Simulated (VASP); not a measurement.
This input was run:

INCAR:
```
SYSTEM = YbC2
ALGO     = Normal         ! electronic algorithm
EDIFF    = 1E-6           ! SCF threshold, eV
ENCUT    = 520            ! plane-wave cutoff, eV
GGA      = CA             ! functional
ISIF     = 2              ! what is computed and relaxed
ISMEAR   = -1             ! smearing method
ISPIN    = 2              ! spin polarisation
LASPH    = .TRUE.         ! aspherical terms in the spheres
LCHARG   = .FALSE.        ! write CHGCAR
LMAXMIX  = 6              ! l up to which the mixer works
LORBIT   = 11             ! projections on sites
LREAL    = .FALSE.        ! projectors in reciprocal space
LWAVE    = .FALSE.        ! write WAVECAR
MAGMOM   = 1 0 0          ! initial moments
NELM     = 150            ! most SCF steps
PREC     = Accurate       ! precision mode
SIGMA    = 0.05           ! smearing width, eV
```

KPOINTS:
```
k-points
0
G
  7 7 7
  0 0 0
```

POSCAR:
```
YbC2
1.0
   -1.9079230000      1.9079230000      3.2137900000
    1.9079230000     -1.9079230000      3.2137900000
    1.9079230000      1.9079230000     -3.2137900000
Yb C
1 2
Direct
    0.0000000000      0.0000000000      0.0000000000
    0.4019170000      0.4019170000      0.0000000000
    0.5980830000      0.5980830000      0.0000000000
```

KPOINTS_OPT:
```
path GXYSGZS1NPY1Z,XP
10
line-mode
reciprocal
 0.0000000000  0.0000000000  0.0000000000  G
 0.5000000000 -0.5000000000  0.0000000000  X

 0.5000000000 -0.5000000000  0.0000000000  X
 0.5000000000 -0.5000000000  0.1762206103  Y

 0.5000000000 -0.5000000000  0.1762206103  Y
 0.3381103052 -0.3381103052  0.3381103052  S

 0.3381103052 -0.3381103052  0.3381103052  S
 0.0000000000  0.0000000000  0.0000000000  G

 0.0000000000  0.0000000000  0.0000000000  G
 0.5000000000  0.5000000000 -0.5000000000  Z

 0.5000000000  0.5000000000 -0.5000000000  Z
 0.6618896948  0.3381103052 -0.3381103052  S1

 0.6618896948  0.3381103052 -0.3381103052  S1
 0.5000000000  0.0000000000  0.0000000000  N

 0.5000000000  0.0000000000  0.0000000000  N
 0.7500000000 -0.2500000000 -0.2500000000  P

 0.7500000000 -0.2500000000 -0.2500000000  P
 0.8237793897  0.1762206103 -0.5000000000  Y1

 0.8237793897  0.1762206103 -0.5000000000  Y1
 0.5000000000  0.5000000000 -0.5000000000  Z

 0.5000000000 -0.5000000000  0.0000000000  X
 0.7500000000 -0.2500000000 -0.2500000000  P
```

System: YbC$_{2}$, space group I4/mmm, 3 atoms in the primitive cell.

Method: LDA, VASP PAW PBE potentials, release 64 (Yb, C), collinear spin, ferromagnetic start that ends with little or no moment, no spin-orbit coupling, 7×7×7 k mesh, 520 eV cutoff, Fermi-Dirac smearing of 0.05 eV (VASP 6.6.1).

What will the band structure look like? The path is Γ–X–Y–Σ–Γ–Z–Σ1–N–P–Y1–Z|X–P.

A metal: 1 spin-up and 1 spin-down bands cross the Fermi level along this path. At P the nearest levels lie 0.18 eV below and 1.11 eV above the Fermi level. 12 bands within 1.5 eV of the Fermi level are narrower than 0.3 eV along the path; they lie between −0.4 and 0.0 eV and signal localised states.

The PAW data sets were made with another functional. Spin-orbit coupling is left out, which matters for Yb. The k mesh is thin for a metal, so its Fermi level is uncertain by some hundredths of an eV. Semilocal functionals put the filled 4f levels of Yb too high. The cell is at −10 GPa in this functional. The cell comes from a database of computed structures, and whether it is the stable form of this composition wasn't checked. Bands are joined in order of energy, so crossings between the computed points show as kinks or gaps. In reduced coordinates of the cell that was run, X is (0.5, −0.5, 0), Y is (0.5, −0.5, 0.176), Σ is (0.338, −0.338, 0.338), Z is (0.5, 0.5, −0.5), Σ1 is (0.662, 0.338, −0.338), N is (0.5, 0, 0), P is (0.75, −0.25, −0.25) and Y1 is (0.824, 0.176, −0.5).

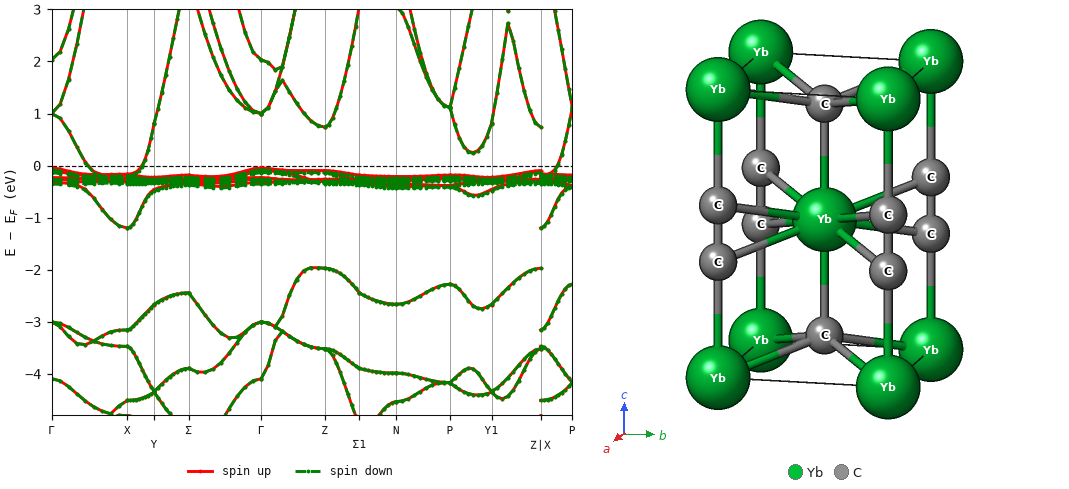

Band structure, beside the structure. Energies are counted from the Fermi level.

The LDA band structure behind this (3 atoms in its input) needed 2.4 min (wall time) on one MPI rank of Intel Xeon 6975P-C (Granite Rapids). Command: `mpirun -np 1 vasp_std > vasp.out`. The host was shared with other jobs, which can slow a run.
